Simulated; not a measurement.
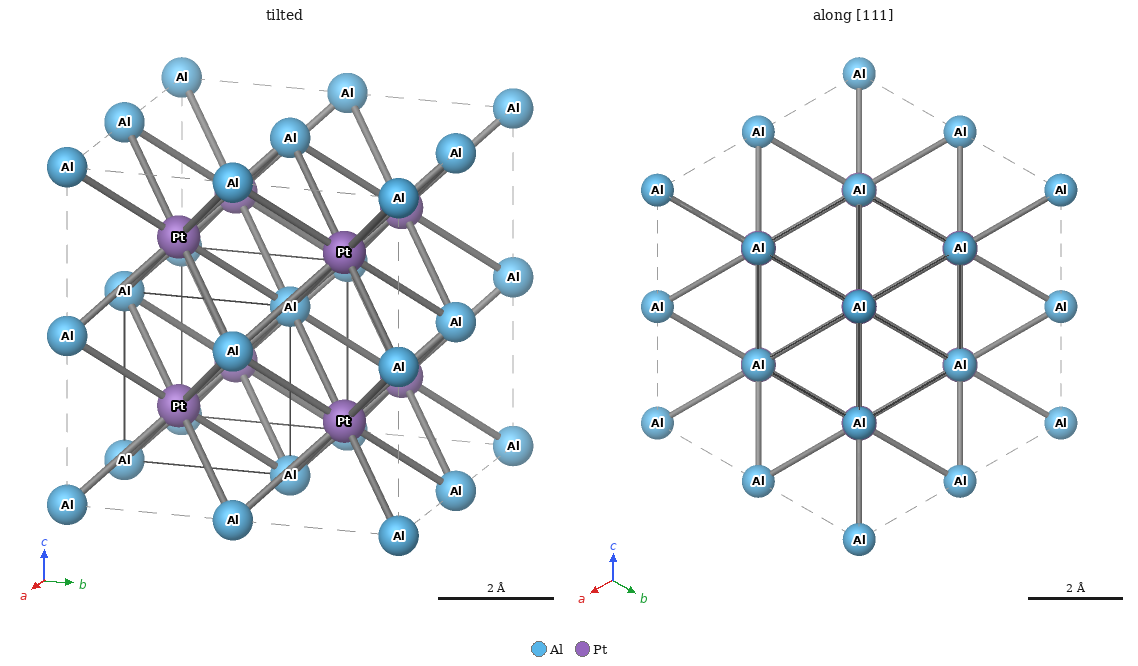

The image is a ball-and-stick drawing of a crystal, viewed slightly off an axis and along [111]. The drawing covers 2×2×2 cells, and the solid lines enclose one conventional unit cell.

In words:

The structure is one of AlPt. Its lattice is primitive cubic, its space group Pm-3m (No. 221). Its structure type: caesium chloride (CsCl, B2) type. With Z = 1, the cell contains 1 Al, 1 Pt. Each Al atom is coordinated by eight Pt in a cubic arrangement at about 2.7 Å. Pt sits among eight Al in a cubic arrangement at about 2.7 Å. The bonds build a three-dimensional framework.

The structure comes from a structure listed in the Materials Project. The final geometry of a relaxation with the program, DFT r2SCAN, scalar-relativistic, plane waves, PAW is shown.

Timing: the r2SCAN cell relaxation behind this (2 atoms in its input) took 36 s of wall time on one thread of Arm Neoverse V1. The host was shared, so the time is rough. The program was a development build.
